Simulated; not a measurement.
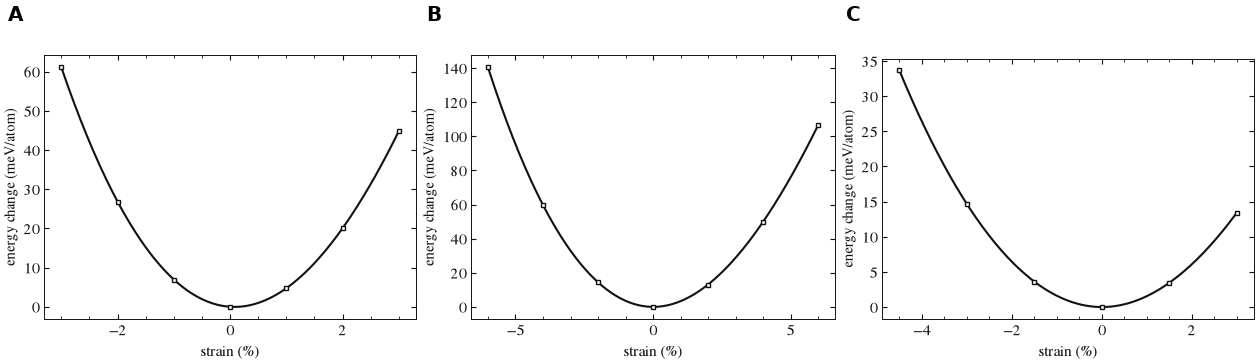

Each panel shows the energy change against strain for one of these solids: Ru, P6_3/mmc (No. 194), 13.5 Å³/atom, strain kind biaxial ab; Si₂Mo, I4/mmm (No. 139), 13.4 Å³/atom, strain kind uniaxial a; SiNi₂, P6_3/mmc (No. 194), 10.6 Å³/atom, strain kind biaxial ab.

How it was computed, with an electronic-structure code: energy, stress and cell of a relaxed crystal along a series of strains, atoms and what the cell freedom names relaxed within the symmetry; stress is positive in compression; plane waves with PAW datasets, Γ-centred k mesh; energies extrapolated to zero smearing. Level: r2SCAN, no spin polarisation.

### Match the panels to the solids.

A is Ru (energy change from 0.00 meV/atom to 61.10 meV/atom); B is SiNi₂ (energy change from 0 meV/atom to 140 meV/atom); C is Si₂Mo (energy change from 0.00 meV/atom to 33.67 meV/atom).

For Ru, limits of the calculation: given cell holds a small stress on this mesh.

For SiNi₂, limits of the calculation: no spin polarisation, a magnetic state may lie lower.

Wall-clock times with 2 to 6 atoms in the input: r2SCAN single point (3 runs), 11 to 52 s each; r2SCAN cell relaxation (17 runs), 40 s to 4.9 min each. They ran on one thread of various Arm Neoverse and Intel Xeon processors. Each time covers all that its run computed. The hosts were shared with other jobs. The program was a development build.
